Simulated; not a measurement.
## Single-point calculation of Si₃₂CO (part 1 of 2)

System: Si₃₂CO (slab, 34 atoms in the cell).
Method: DFT PBE+D3(BJ), scalar-relativistic, plane waves, PAW, PAW set soft_1, no spin polarisation.

The structure derives from a Materials Project entry. Figures and captions count atoms from 1; the log counts them from 0 in places.

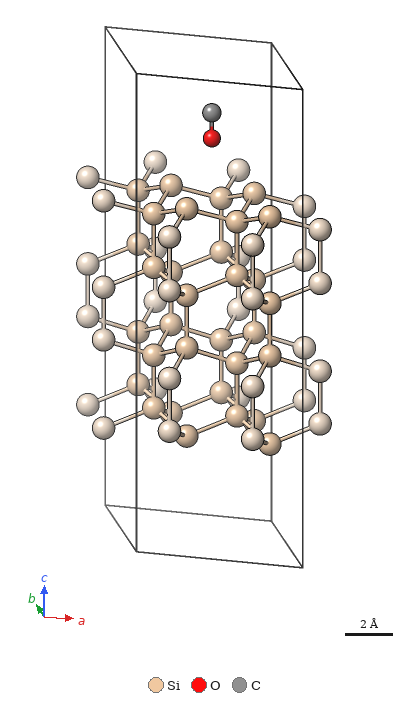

*The structure as given in the input (ball-and-stick view of the cell of the calculation, with the vacuum cut short, seen slightly off an axis; neighbours outside the cell are drawn fainter). An atom can appear more than once, as a periodic image.*

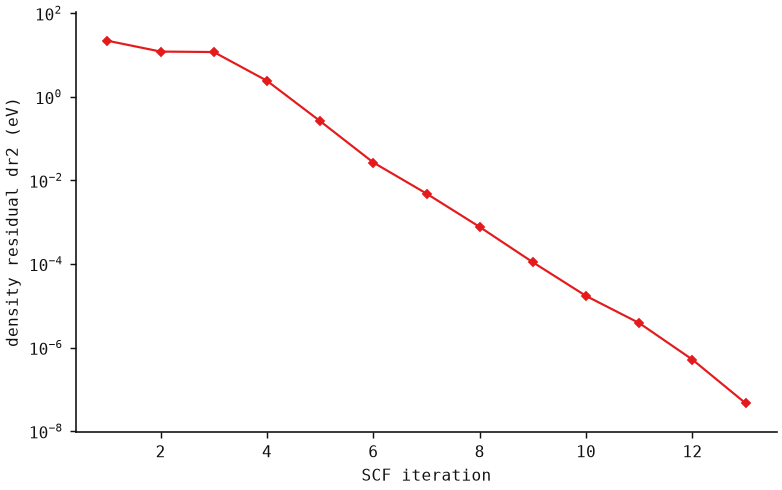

*Convergence of the self-consistent field: density residual dr2 against the SCF iteration.*

The residual falls at every step.

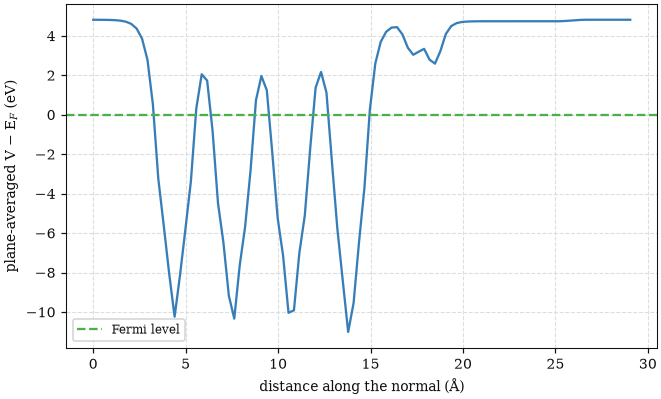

*Plane average of the electrostatic potential energy of an electron across the cell, from the Fermi level.*

The vacuum level lies 4.74 eV above the Fermi level on the upper side and 4.82 eV on the lower.

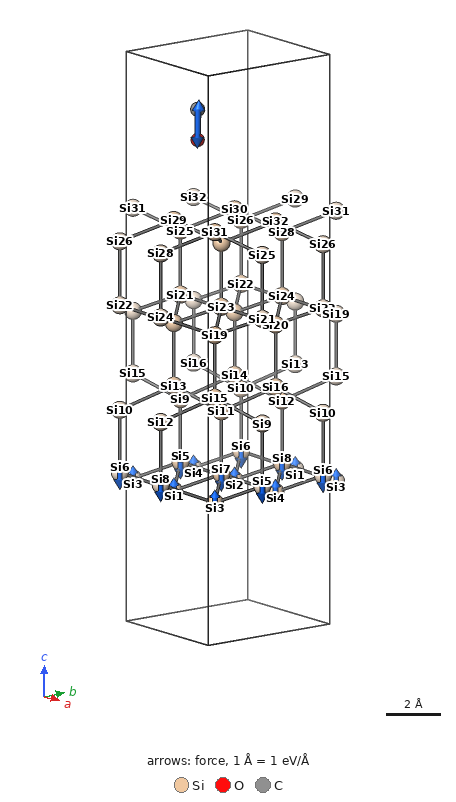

*Forces on the atoms as blue arrows (ball-and-stick view of the cell of the calculation, with the vacuum cut short, seen slightly off an axis; neighbours outside the cell are drawn fainter; atoms are numbered from 1 in the order of the input); the smallest are left out.*

The largest act on O33 (1.55 eV/Å); C34 (1.50 eV/Å); Si5, Si6, Si7 (0.67 eV/Å); Si8 (0.67 eV/Å), among others. The geometry is not a stationary point of this energy.

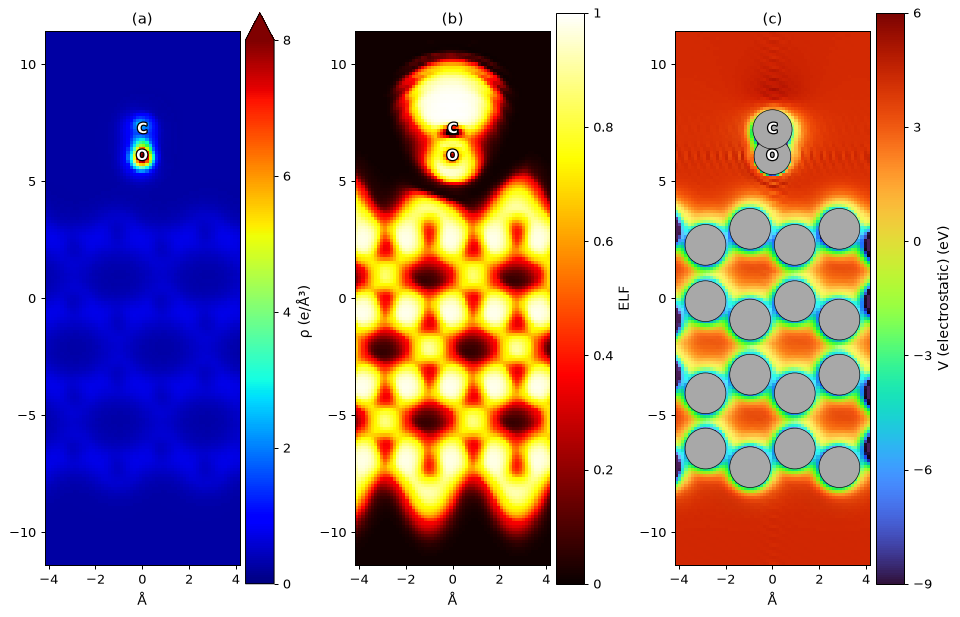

*(a) valence charge density (pseudo); (b) electron localisation function; (c) electrostatic potential (local pseudopotential plus Hartree) felt by an electron on the (010) plane of the calculation cell, a cut from vacuum to vacuum. Grey discs, where drawn, cover atomic cores.*

C–O (1.15 Å): ρ at the midpoint is about 4 e/Å³; the ELF peaks at about 0.80 between the atoms (inside overlapping PAW spheres, so only a guide) (a multiple bond by its length, whose ELF region spreads away from the axis). The density dies away to nearly zero in the vacuum. The plotted fields are those of the smooth pseudo-waves, so they aren't physical inside the PAW spheres.

The input that produced these results follows, with the program's output.

The input:
```yaml
crystal:
  lattice:
    - [7.6310340454, 0.0, 0.0]
    - [-3.8155170227, 6.6086693404, 0.0]
    - [0.0, 0.0, 29.3374811996]
  atoms:
    - { symbol: Si, position: [0.3333333333, 0.1666666667, 0.1363443567] }
    - { symbol: Si, position: [0.3333333333, 0.6666666667, 0.1363443567] }
    - { symbol: Si, position: [0.8333333333, 0.1666666667, 0.1363443567] }
    - { symbol: Si, position: [0.8333333333, 0.6666666667, 0.1363443567] }
    - { symbol: Si, position: [0.1666666667, 0.3333333333, 0.1634995676] }
    - { symbol: Si, position: [0.1666666667, 0.8333333333, 0.1634995676] }
    - { symbol: Si, position: [0.6666666667, 0.3333333333, 0.1634995676] }
    - { symbol: Si, position: [0.6666666667, 0.8333333333, 0.1634995676] }
    - { symbol: Si, position: [0.1666666667, 0.3333333333, 0.2439360027] }
    - { symbol: Si, position: [0.1666666667, 0.8333333333, 0.2439360027] }
    - { symbol: Si, position: [0.6666666667, 0.3333333333, 0.2439360027] }
    - { symbol: Si, position: [0.6666666667, 0.8333333333, 0.2439360027] }
    - { symbol: Si, position: [0.3333333333, 0.1666666667, 0.2710912136] }
    - { symbol: Si, position: [0.3333333333, 0.6666666667, 0.2710912136] }
    - { symbol: Si, position: [0.8333333333, 0.1666666667, 0.2710912136] }
    - { symbol: Si, position: [0.8333333333, 0.6666666667, 0.2710912136] }
    - { symbol: Si, position: [0.3333333333, 0.1666666667, 0.3513875958] }
    - { symbol: Si, position: [0.3333333333, 0.6666666667, 0.3513875958] }
    - { symbol: Si, position: [0.8333333333, 0.1666666667, 0.3513875958] }
    - { symbol: Si, position: [0.8333333333, 0.6666666667, 0.3513875958] }
    - { symbol: Si, position: [0.1666666667, 0.3333333333, 0.378141259] }
    - { symbol: Si, position: [0.1666666667, 0.8333333333, 0.378141259] }
    - { symbol: Si, position: [0.6666666667, 0.3333333333, 0.378141259] }
    - { symbol: Si, position: [0.6666666667, 0.8333333333, 0.378141259] }
    - { symbol: Si, position: [0.1666666667, 0.3333333333, 0.4602016109] }
    - { symbol: Si, position: [0.1666666667, 0.8333333333, 0.4602016109] }
    - { symbol: Si, position: [0.6666666667, 0.3333333333, 0.4602016109] }
    - { symbol: Si, position: [0.6666666667, 0.8333333333, 0.4602016109] }
    - { symbol: Si, position: [0.3333333333, 0.1666666667, 0.4835957492] }
    - { symbol: Si, position: [0.3333333333, 0.6666666667, 0.4835957492] }
    - { symbol: Si, position: [0.8333333333, 0.1666666667, 0.4835957492] }
    - { symbol: Si, position: [0.8333333333, 0.6666666667, 0.4835957492] }
    - { symbol: O, position: [0.5, 0.25, 0.5892626256] }
    - { symbol: C, position: [0.5, 0.25, 0.6284616281] }
basis:
  ecutwfc: 420
kpoints:
  mp_grid: { grid: [6, 6, 1] }
hamiltonian:
  xc: pbe
  pseudopotentials: { kind: paw, paw: { folder: soft_1 } }
  dispersion: d3bj
scf:
  occupations: { method: gaussian, width: 0.05 }
output:
  forces: true
  eigenvalues: true
  write_density: true
  write_potential: true
  elf: true
  volumetric_format: npy
efield:
  axis: 3
  dipole_correction: true
  ramp_width: 0.04
```

Command:
```bash
dft run input.yaml --threads 2 --pin off --max-ram 6144MiB --backend cpu --events-out ev --progress --plain --runs-dir out
```

Output:
```
Engine: dft, aarch64-unknown-linux-gnu
Pseudopotentials: kind: paw
Pseudopotential: Si, paw, valence charge 4, recommended cutoff 420 eV (normal), [file]
Pseudopotential: O, paw, valence charge 6, recommended cutoff 420 eV (normal), [file]
Pseudopotential: C, paw, valence charge 4, recommended cutoff 420 eV (normal), [file]
Functional definition: PBE
  parameter kappa = 0.804
  parameter beta = 0.06672455060314922
  exchange = pbe_x(kappa = kappa, mu = beta*pi^2/3)
  correlation = pbe_c(beta = beta)
Crystal: 34 atoms, lattice volume = 1479.518 Å³
Basis set: ecut = 420 eV, 28941 PW (Γ), exchange–correlation on 108×108×400 points (8 copies of the dense FFT grid, shifted against one another)
Bands: 103, of which v1, the nominal top of the filled ones, is band 69 counted from 1 (68 counted from 0)
Symmetry: 2 space group operations
Space group: Cm (ITA 8), of the structure as read, at distance tolerance 1.1e-4 Å
k-points: 13 of 36 (time reversal used)
Non-local potential: Si, projectors of the file, l = 0: 2, l = 1: 2, l = 2: 1
Non-local potential: O, projectors of the file, l = 0: 2, l = 1: 2, l = 2: 1
Non-local potential: C, projectors of the file, l = 0: 2, l = 1: 2, l = 2: 1
PAW form: soft (Blöchl's): semilocal exchange-correlation on the pseudo side does not see the compensation charge
PAW one-centre angular grid: Si, 110 points (default); XC on 64 Gauss nodes
PAW one-centre angular grid: O, 110 points (default); XC on 64 Gauss nodes
PAW one-centre angular grid: C, 110 points (default); XC on 64 Gauss nodes
Initial wavefunctions: pseudopotential atomic-orbital guess
Functional: x = pbe(κ = 0.804, μ = 0.2195149727645171), c = pbe(β = 0.06672455060314922)
```

Cost: the PBE+D3(BJ) single point behind this (34 atoms in its input) needed 3.4 min (wall time) on 2 threads of Arm Neoverse V2, with a peak memory of 2.8 GiB. The host was shared with other jobs. The program was a development build.
